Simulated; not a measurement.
## Run report: Si12NO22, geometry relaxation (part 2 of 2)

Continued. System: Si12NO22 (defect cell, 35 atoms in the cell). Method: DFT PBEsol, scalar-relativistic, plane waves, PAW, PAW set soft_1, spin-polarised; cutoff 420 eV, 2×2×1 k-mesh, Gaussian smearing of 0.02 eV, collinear spins. The structure derives from an entry of the Crystallography Open Database. It belongs to a series of runs on one base structure; here: end point B relaxed.

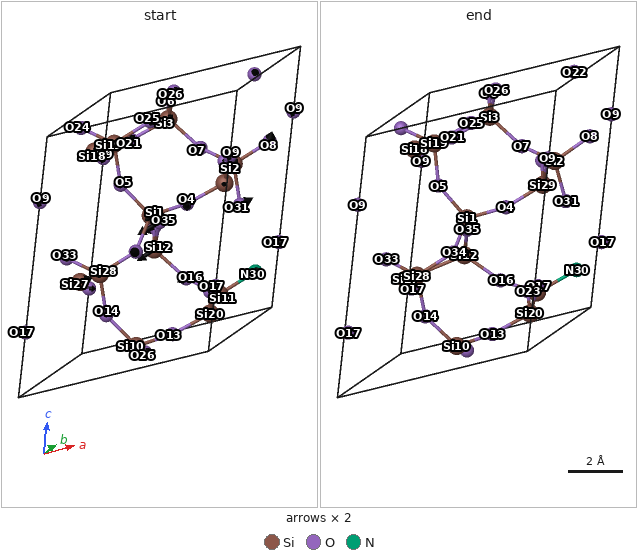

**Figure 1.** Before (left) and after (right) the relaxation, at one scale (ball-and-stick view of the cell of the calculation (origin shifted), seen slightly off an axis). The black arrows give the displacements, magnified 2 times. The energy falls by 28.1 meV per atom in 9 geometry steps. Largest force component: 1.5 eV/Å at the start, 0.0048 eV/Å at the end. The line search rejected the trial step at point 3 (counted from 0) and went back. The atom that moves furthest is O35 (0.48 Å). Largest moves by element: O 0.48 Å, Si 0.39 Å, N 0.13 Å. The lattice vectors keep their values. Among the contacts that change: Si12–Si27 3.059 → 2.421 Å, Si11–N30 1.613 → 1.711 Å, O17–Si27 1.613 → 1.642 Å, O14–Si28 1.607 → 1.621 Å. Among the angles that change: Si1–O35–Si12 143.6° → 155.4°, O16–Si11–N30 110.5° → 121.6°, Si18–O9–Si29 143.6° → 152.5°. (Atoms are counted from 1 in the order of the input.)

```
Magnetization: 1.0000 μB (93.0000 up, 92.0000 down)
Absolute magnetization: 1.0759 μB (∫|ρ↑−ρ↓|, with the PAW one-centre terms)
Spin contamination: 0.0029 ħ² per cell (⟨S²⟩ above its minimum at these occupations)
Per-site moments (μB) at R_I (Å): [(1.0801547311957315e-5, 0.6669807567883883), (5.120115421574198e-7, 0.6655043261434587), (1.5452812994138503e-5, 0.6672257573307434), (7.654210738440085e-5, 0.6669807567883883), (0.00015053319338858222, 0.6655643838892684), (0.0028410891928552506, 0.6685820950019554), (0.0003738543877449335, 0.6704138543327868), (0.004061411323188864, 0.6647299665051039), (0.0005100815139812692, 0.6661315929299776), (-9.301129827304216e-6, 0.6674760484977376), (-0.0019694120767190073, 0.6705889798694212), (0.0009096798865310735, 0.6711393338426929), (0.003612365280971821, 0.6689418895448349), (0.0007224116322866469, 0.6685388267542475), (0.0037771496280657223, 0.6675408578994433), (0.002694204946037238, 0.6751747264066431), (0.03679158467104984, 0.6677649110347901), (-5.789396076183908e-5, 0.6647299665051039), (5.519326263731919e-6, 0.6655643838892684), (0.00019318318349515682, 0.6677649110347901), (-0.00015999997293022355, 0.6663284550478068), (0.034861339052816756, 0.6694915162146865), (0.027137636802862516, 0.6685117886064614), (-5.951627063853569e-5, 0.6683815604766333), (0.0001777941792550954, 0.6674760484977376), (-3.3709729622432396e-5, 0.6688652518267758), (-0.0010505233546303382, 0.6761112131952665), (1.8544667520336387e-5, 0.6675408578994433), (-3.6972560651804827e-6, 0.6661315929299776), (0.49910819884583385, 0.7057605803493887), (0.02226428892896645, 0.6660899863715298), (0.0007743915585042305, 0.6666744795674966), (0.0033720080202517834, 0.671363296209624), (0.0003374019031406472, 0.6679317347012073), (0.0006581899864424147, 0.6671608883951995)]
Free energy (F): -20210.851202 eV
Harris-Foulkes:  -20210.851202 eV  (|F-HF|=1.01e-9)
Internal energy: -20210.851202 eV  (E = F + TS)
E sigma→0 (E₀):  -20210.851202 eV
Fermi energy:    3.731971 eV
--- Per-component energies (eV) ---
  E_band       = -803.442217
  E_kinetic    = 4427.642209
  E_local      = -11179.567336  (includes V_loc(G=0)·N_el)
  E_nonlocal   = 1460.895186
  E_hartree    = 4084.083270
  E_xc         = -2295.057352
  E_vxc        = -2657.094172  (∫ρ·V_xc dr)
  E_paw        = -9574.230694  (= ΣΔE_a)
  E_vpaw       = -1023.502008  (= ΣTr[D̂ρ^β])
  E_aug_tail   = 0.019186  (compensation charges beyond the density's cutoff)
  E_ewald      = -7135.818834
  E_core_change = 1.183161  (= ΣΔE_core)
  E_smearing   = -0.000000  (= −TS)
  E_closure    = 0.000000  (closes the sum)
  Σ components = -20210.851202   (vs F -20210.851202, Δ=0.00e0)
--- Forces (eV/Å), atoms counted from 1 ---
  atom   1  Si     0.00346045    -0.00008251     0.00021845
  atom   2  Si     0.00095195     0.00007046     0.00075817
  atom   3  Si    -0.00091275    -0.00192582     0.00032345
  atom   4  O     -0.00163735     0.00083068     0.00126775
  atom   5  O     -0.00046455     0.00004990    -0.00070707
  atom   6  O      0.00068256    -0.00022998    -0.00022995
  atom   7  O     -0.00093905    -0.00007490     0.00139582
  atom   8  O     -0.00072417    -0.00036701     0.00007246
  atom   9  O     -0.00087501     0.00021534     0.00017124
  atom  10  Si     0.00065801     0.00063813    -0.00097542
  atom  11  Si    -0.00047422     0.00135971     0.00384521
  atom  12  Si     0.00033694     0.00064364     0.00447668
  atom  13  O     -0.00085587     0.00035864    -0.00095460
  atom  14  O     -0.00058488    -0.00173644    -0.00041495
  atom  15  O      0.00147294    -0.00024671    -0.00005654
[...]
  atom  16  O      0.00108977    -0.00002799    -0.00268407
  atom  17  O     -0.00016073    -0.00042605    -0.00105359
  atom  18  Si    -0.00015793     0.00071607     0.00140936
  atom  19  Si    -0.00022638    -0.00128575     0.00094823
  atom  20  Si    -0.00198797     0.00035678    -0.00102050
  atom  21  O      0.00108811     0.00004967    -0.00035346
  atom  22  O      0.00046526     0.00303587     0.00014360
  atom  23  O      0.00090506     0.00099481     0.00006266
  atom  24  O      0.00025285     0.00036310    -0.00034801
  atom  25  O      0.00094615     0.00007937    -0.00004845
  atom  26  O     -0.00028243     0.00038473    -0.00027936
  atom  27  Si     0.00182918     0.00125129     0.00141510
  atom  28  Si    -0.00042736    -0.00007754    -0.00123629
  atom  29  Si     0.00086315    -0.00071268    -0.00015545
  atom  30  N     -0.00005006    -0.00329475    -0.00481257
  atom  31  O     -0.00301678    -0.00201898     0.00112250
  atom  32  O     -0.00117086     0.00001984    -0.00015644
  atom  33  O     -0.00046073     0.00008596    -0.00135787
  atom  34  O      0.00083416     0.00124556     0.00060135
  atom  35  O     -0.00042685    -0.00024099    -0.00138445
  max |Σ_I F_I| component: 3.02e-6 eV/Å
--- Relaxed structure (10 steps of the walk, 9 accepted, 0 SCFs on fresh bases) ---
  F+E_penalty+E_count = -20210.85120207 eV   max|allowed force component| = 4.813e-3 eV/Å
  atoms:
    - { symbol: Si, position: [0.08689165820760558, 0.5612549281465096, 0.9434967317713625] }
    - { symbol: Si, position: [0.4118192441747988, 0.9282333503920712, 0.042880448818259864] }
    - { symbol: Si, position: [0.009065812931627247, 0.00532595692676315, 0.27137729024749313] }
    - { symbol: O, position: [0.31495333233530515, 0.48768932181832086, 0.9574227572127944] }
    - { symbol: O, position: [0.9321453814757763, 0.5063809800615715, 0.10545376920235139] }
    - { symbol: O, position: [0.933337067804716, 0.1955852919256229, 0.3424312275265019] }
    - { symbol: O, position: [0.18930727840192293, 0.042144406442181315, 0.12034001365895264] }
    - { symbol: O, position: [0.5793166679985949, 0.9530794240357134, 0.10394340271950009] }
    - { symbol: O, position: [0.5700827530753529, 0.30772036215538967, 0.12989413026166655] }
    - { symbol: Si, position: [0.10561594440372574, 0.5697031533352385, 0.44901284223252447] }
    - { symbol: Si, position: [0.39210466507982444, 0.9348350001142819, 0.5416871342461083] }
    - { symbol: Si, position: [-0.043939901214324464, 0.0027457762303242823, 0.7504540518466509] }
    - { symbol: O, position: [0.3267469813283939, 0.45750930267856854, 0.47448636293563545] }
    - { symbol: O, position: [0.9341021576244904, 0.517475446115435, 0.602081364985698] }
    - { symbol: O, position: [0.895409427228242, 0.188127624809258, 0.8278684870082347] }
    - { symbol: O, position: [0.15740842526788573, 0.030537175012018566, 0.6138117912359424] }
    - { symbol: O, position: [0.5926477060226618, 0.3089810060045451, 0.6357832301385685] }
    - { symbol: Si, position: [0.6022733911903458, 0.07020328346449783, 0.20770356921726713] }
    - { symbol: Si, position: [0.9054054477752952, 0.4365529777280748, 0.2837299722453688] }
    - { symbol: Si, position: [0.5048029506820959, 0.501206311830775, 0.5142864148503702] }
    - { symbol: O, position: [0.8259749994090739, 0.9759296381034841, 0.22977775515532273] }
    - { symbol: O, position: [0.4298507189682118, 0.03858146468636395, 0.3632715212613572] }
    - { symbol: O, position: [0.4171734388882789, 0.6938999110542183, 0.5833736553390636] }
    - { symbol: O, position: [0.6824421335069378, 0.5445254695821873, 0.3636636046248374] }
    - { symbol: O, position: [0.07431981909560328, 0.49628364225536603, 0.32211824417397755] }
    - { symbol: O, position: [0.0876143589756862, 0.8093056397904498, 0.3950017446814005] }
    - { symbol: Si, position: [0.6333112871378426, 0.06566137890089924, 0.7044547864173858] }
    - { symbol: Si, position: [0.8954547465516145, 0.42262034138494503, 0.7810022269376291] }
    - { symbol: Si, position: [0.49549880068821694, 0.506951807421662, 0.008099524868865615] }
    - { symbol: N, position: [0.5815756087817867, 0.9695201401885807, 0.5885244921365667] }
    - { symbol: O, position: [0.4661448603712318, 0.020925623889524403, 0.8641609584280824] }
    - { symbol: O, position: [0.4185884327943157, 0.692882744697046, 0.0831540594138771] }
    - { symbol: O, position: [0.6801199158041752, 0.5468573622146083, 0.8609331018830134] }
    - { symbol: O, position: [0.07231472476259981, 0.44501954095417284, 0.8347647269585772] }
    - { symbol: O, position: [0.020309722470089386, 0.7999742456493334, 0.8756695853587944] }
```

Trajectory as extended XYZ (Å, eV, eV/Å), 3 of the 10 frames kept, from step=1 to step=10
```
35
Lattice="-2.4582 4.2577 5.4084 4.9164 0.0000 5.4084 4.9164 8.5154 0.0000" Properties=species:S:1:pos:R:3:forces:R:3 step=1 energy=-20209.86642
Si    7.2257    8.5154    3.6056   -0.2179   0.3645  -0.4068
Si    3.7617    2.0000    7.2112    0.1308   0.2978  -0.0246
Si    1.3035    2.2577    0.0000    0.1820  -0.0046  -0.2220
O     6.2917    9.6547    4.2487   -0.1608  -0.1138  -0.1021
O     0.7839    4.8791    7.8543    0.0361  -0.3910   0.0544
O     0.2990    6.7547    6.0515    0.1150   0.1751   0.0404
O     0.2990    1.7607    1.1597    0.0680  -0.2631   0.1373
O     3.8335    3.1184    8.3709   -0.3498  -0.1128   0.0985
O     0.7839    3.6362    4.7653    0.1170   0.0850   0.1963
Si    4.7675    4.2577    3.6056   -0.0067  -0.0330   0.1171
Si    6.2199    6.2577    7.2112   -1.0373  -0.0334  -0.1141
Si    3.7617    6.5154    0.0000    0.2017  -1.0814  -0.3012
O     3.8335    5.3970    4.2487   -0.2159  -0.0235  -0.1629
O     3.2420    9.1368    7.8543    0.1581  -0.0394  -0.1943
O     2.7571   11.0124    6.0515    0.0635   0.3263  -0.3357
O     2.7571    6.0184    1.1597    1.1138  -0.6424  -0.9065
O     3.2420    7.8939    4.7653    0.3538   0.7727   0.6051
Si   -0.1488    4.2577    3.6056    0.2861   0.3738  -0.2168
Si    1.3035    6.2577    7.2112    0.0618   0.1958  -0.1655
Si    3.7617    6.5154    5.4084    0.0941  -0.1605   0.1483
O     3.8335    5.3970    9.6571   -0.3596  -0.0719  -0.0017
O     0.7839    4.8791    2.4459   -0.0065  -0.9459  -0.1510
O     5.2153    6.7547    6.0515   -0.1886   0.0498  -0.8085
O     2.7571    6.0184    6.5681    0.0493  -0.2192   0.1348
O     3.8335    3.1184    2.9625   -0.2548  -0.0370   0.1059
O     5.7002    3.6362    4.7653    0.0599   0.2635   0.1141
Si    2.3094    8.5154    3.6056   -0.2406   0.3833   0.5470
Si    3.7617   10.5154    7.2112    0.1550  -0.3061   0.1824
Si    1.3035    2.2577    5.4084   -0.0131   0.1065  -0.0365
N     6.2917    7.3761    8.3709   -0.9477   0.7207   1.5103
O     3.2420    9.1368    2.4459    0.4568   0.5304  -0.0543
O     2.7571    2.4970    6.0515    0.1152   0.1519  -0.1011
O     5.2153   10.2761    6.5681    0.0609  -0.1510   0.1729
O     6.2917    7.3761    2.9625   -0.1987  -0.0416   0.1155
O     8.1584    7.8939    4.7653    0.3192  -0.1257   0.0254
35
Lattice="-2.4582 4.2577 5.4084 4.9164 0.0000 5.4084 4.9164 8.5154 0.0000" Properties=species:S:1:pos:R:3:forces:R:3 step=5 energy=-20210.79528
Si    7.2129    8.4362    3.5319    0.0629  -0.0996   0.0814
Si    3.7612    2.0697    7.2371   -0.0117  -0.0544   0.0067
Si    1.3170    2.3087    0.0389   -0.0438   0.0075   0.0219
O     6.3299    9.5740    4.2730    0.0445  -0.0699   0.0348
O     0.7722    4.8567    7.8043    0.0364   0.0446  -0.0263
O     0.3233    6.8278    6.0830    0.0312   0.0385  -0.0469
O     0.3185    1.7840    1.2154    0.0119  -0.0277  -0.0072
O     3.7986    3.2266    8.3596   -0.0158   0.1044  -0.0266
O     0.7868    3.6056    4.7639   -0.0171   0.0066  -0.0432
Si    4.7380    4.2835    3.6405    0.0466  -0.0189  -0.0434
Si    6.2734    6.2776    7.2010    0.2501  -0.1192  -0.0980
Si    3.8019    6.2458   -0.1881    0.0878  -0.1429  -0.0668
O     3.8032    5.4638    4.2481    0.0103   0.0292  -0.0308
O     3.2241    9.1014    7.8524    0.0164  -0.0368   0.0392
O     2.7851   10.8783    5.9010    0.0547   0.0373   0.0793
O     2.7728    5.8885    1.0413   -0.2039   0.0862   0.0881
O     3.2318    7.9992    4.8882   -0.0374  -0.2231  -0.0387
Si   -0.1240    4.3066    3.6199   -0.0321  -0.0137   0.0128
Si    1.3100    6.2740    7.2455   -0.0228  -0.0040  -0.0448
Si    3.7662    6.5671    5.4436   -0.0621   0.0773  -0.0025
O     3.8557    5.4457    9.6901    0.0175   0.0100   0.0199
O     0.8424    4.8803    2.4488    0.0416  -0.0044   0.1176
O     5.2566    6.7924    6.0370    0.0370   0.0587  -0.0135
O     2.7848    6.0353    6.6203    0.0245  -0.0007   0.0162
O     3.8022    3.1083    3.0364   -0.0216  -0.0163   0.0613
O     5.6807    3.6982    4.8233    0.0039   0.0296   0.0642
Si    2.2357    8.6784    3.7704   -0.1219   0.2753   0.1929
Si    3.7395   10.4603    7.1412   -0.0887   0.0900  -0.0626
Si    1.3236    2.2193    5.4004   -0.0559   0.0041   0.0144
N     6.2151    7.4237    8.4801    0.0399  -0.0470  -0.1354
O     3.1797    9.2709    2.5691   -0.0539  -0.0332  -0.0063
O     2.7849    2.5108    6.0230    0.0632   0.0017  -0.0021
O     5.2461   10.2297    6.5860    0.0802  -0.0410   0.0547
O     6.1937    7.3803    2.8500   -0.0943   0.0585  -0.0804
O     8.1903    7.6365    4.5519   -0.0779  -0.0064  -0.1296
35
Lattice="-2.4582 4.2577 5.4084 4.9164 0.0000 5.4084 4.9164 8.5154 0.0000" Properties=species:S:1:pos:R:3:forces:R:3 step=10 energy=-20210.85120
Si    7.1843    8.4042    3.5054    0.0035  -0.0001   0.0002
Si    3.7620    2.1185    7.2475    0.0010   0.0001   0.0008
Si    1.3381    2.3495    0.0778   -0.0009  -0.0019   0.0003
O     6.3305    9.4938    4.3410   -0.0016   0.0008   0.0013
O     0.7166    4.8668    7.7801   -0.0005   0.0001  -0.0007
O     0.3508    6.8898    6.1057    0.0007  -0.0002  -0.0002
O     0.3335    1.8308    1.2518   -0.0009  -0.0001   0.0014
O     3.7726    3.3517    8.2878   -0.0007  -0.0004   0.0001
O     0.7501    3.5333    4.7475   -0.0009   0.0002   0.0002
Si    4.7488    4.2732    3.6524    0.0007   0.0006  -0.0010
Si    6.2953    6.2821    7.1766   -0.0005   0.0014   0.0038
Si    3.8110    6.2033   -0.2228    0.0003   0.0006   0.0045
O     3.7788    5.4316    4.2416   -0.0009   0.0004  -0.0010
O     3.2080    9.1041    7.8507   -0.0006  -0.0017  -0.0004
O     2.7939   10.8620    5.8602    0.0015  -0.0002  -0.0001
O     2.7809    5.8970    1.0165    0.0011   0.0000  -0.0027
O     3.1880    7.9373    4.8764   -0.0002  -0.0004  -0.0011
Si   -0.1142    4.3330    3.6370   -0.0002   0.0007   0.0014
Si    1.3155    6.2710    7.2578   -0.0002  -0.0013   0.0009
Si    3.7516    6.5286    5.4409   -0.0020   0.0004  -0.0010
O     3.8973    5.4734    9.7454    0.0011   0.0001  -0.0004
O     0.9190    4.9236    2.5335    0.0005   0.0030   0.0001
O     5.2540    6.7438    6.0091    0.0009   0.0010   0.0001
O     2.7874    6.0024    6.6359    0.0003   0.0004  -0.0003
O     3.8409    3.0594    3.0861    0.0009   0.0001   0.0000
O     5.7054    3.7366    4.8509   -0.0003   0.0004  -0.0003
Si    2.2294    8.6951    3.7803    0.0018   0.0013   0.0014
Si    3.7163   10.4631    7.1287   -0.0004  -0.0001  -0.0012
Si    1.3142    2.1787    5.4217    0.0009  -0.0007  -0.0002
N     6.2303    7.4877    8.3889   -0.0001  -0.0033  -0.0048
O     3.2055    9.3434    2.6343   -0.0030  -0.0020   0.0011
O     2.7863    2.4903    6.0113   -0.0012   0.0000  -0.0002
O     5.2493   10.2269    6.6360   -0.0005   0.0001  -0.0014
O     6.1141    7.4162    2.7980    0.0008   0.0012   0.0006
O     8.1881    7.5431    4.4364   -0.0004  -0.0002  -0.0014
```

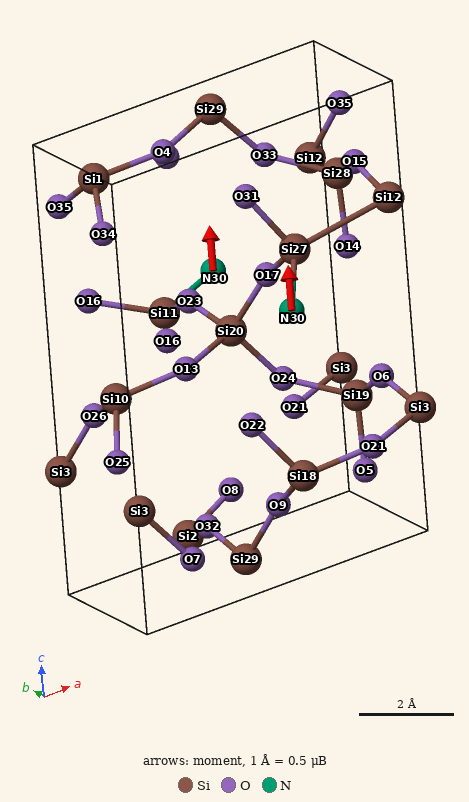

**Figure 2.** Magnetic moments of the sites as red arrows (ball-and-stick view of the cell of the calculation, seen slightly off an axis; atoms are numbered from 1 in the order of the input); small moments hardly show. The run is collinear, so the axis drawn is arbitrary. Site moments: N30 (0.50 μB). They are counted near the atoms and needn't add up to the moment of the cell.

Results in brief

```csv
quantity,value
outcome,converged
electrons treated,185
free energy,−20210.8512 eV
Fermi energy,3.732 eV
net moment of the cell,1.00 μB
integrated absolute moment,1.08 μB
final volume,452.84 Å³
largest force (length of the vector) at the end,0.006 eV/Å
wall time,80 s (CPU time 5.2 min)
peak memory,1.4 GiB
```

The program warns: the PAW datasets were made with another functional. The k-point mesh may be coarse for a cell of this size, so the results may not be converged.

Hardware used: 4 threads of Arm Neoverse V1. The host was shared, and the program was a development build.
